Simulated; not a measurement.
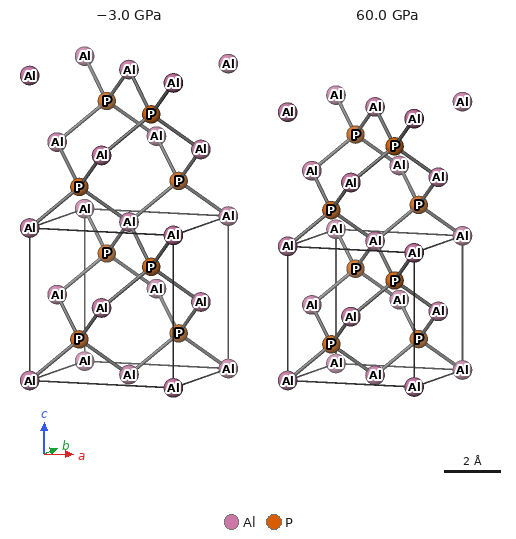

Solid AlP (set up in F-43m), relaxed (cell and atoms) at several target pressures. The picture shows the first and the last member. The picture is a ball-and-stick view of the conventional cell (4 times the calculation's cell), repeated 1 × 1 × 2 with one cell outlined, seen slightly off an axis. Lengths and directions refer to the drawn axes.

Computed with an electronic-structure code: DFT PBEsol, scalar-relativistic, plane waves, PAW. Settings: plane-wave cutoff 420 eV; k-point mesh 8 × 8 × 8 at −3.0 to 8.0, 10 × 10 × 10 at 15.0 to 60.0 GPa; occupations gaussian; smearing width 0.02 eV; no spin polarisation; cell and atoms relaxed; force threshold 0.008 eV/Å.

```csv
pressure (GPa),volume (Å³/atom),a (Å),band gap (eV)
−3.0,21.240,5.539,1.52
0.0,20.471,5.471,1.45
3.0,?,?,?
8.0,18.912,5.329,1.29
15.0,17.924,5.234,1.16
30.0,16.406,5.082,0.93
60.0,14.468,4.873,0.55
```

One row is withheld. What does the calculation give there?

Murnaghan's form V = V₀(1 + B′P/B₀)^(−1/B′), with V₀ = 20.471 Å³ from the row at zero pressure, fits the other rows with B₀ = 88.4 GPa and B′ = 3.53 (largest miss 0.028 Å³). At 3.0 GPa it gives 20.471 × (1 + 3.53 × 3.0/88.4)^(−1/3.53) = 19.825 Å³ per atom. The calculation gives 19.814 Å³/atom (a = 5.412 Å). The estimate is 0.011 Å³/atom too high. For the gap a parabola through the rows −3.0, 0.0, 8.0 gives 1.39 eV, and the calculation 1.39 eV (semilocal gaps, lower than measured ones as a rule). From the first member to the last: Al–P 2.398 → 2.110 Å.

The whole series:

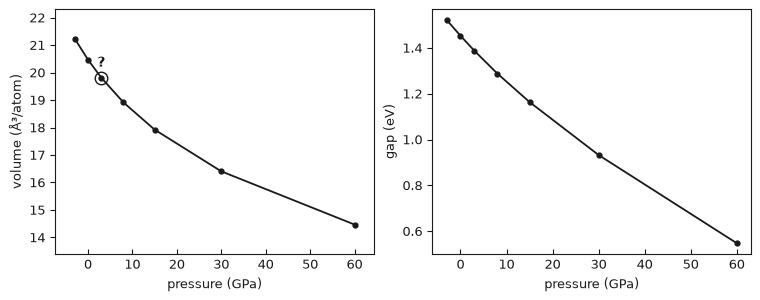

Run times: 7 of the runs behind this (inputs of 2 atoms) took 1.2 to 4.6 s of wall time each (median 3.4 s), on 1 to 4 threads of Arm Neoverse V2 or Intel Xeon 6975P-C (Granite Rapids). Of these: PBEsol cell relaxation, 1.2 s on 4 threads. Launch command of the longest: `dft run input.yaml --threads 1 --pin off --max-ram 2560MiB --backend cpu --events-out ev --progress --plain --runs-dir out`. The hosts were shared, and the program was a development build.
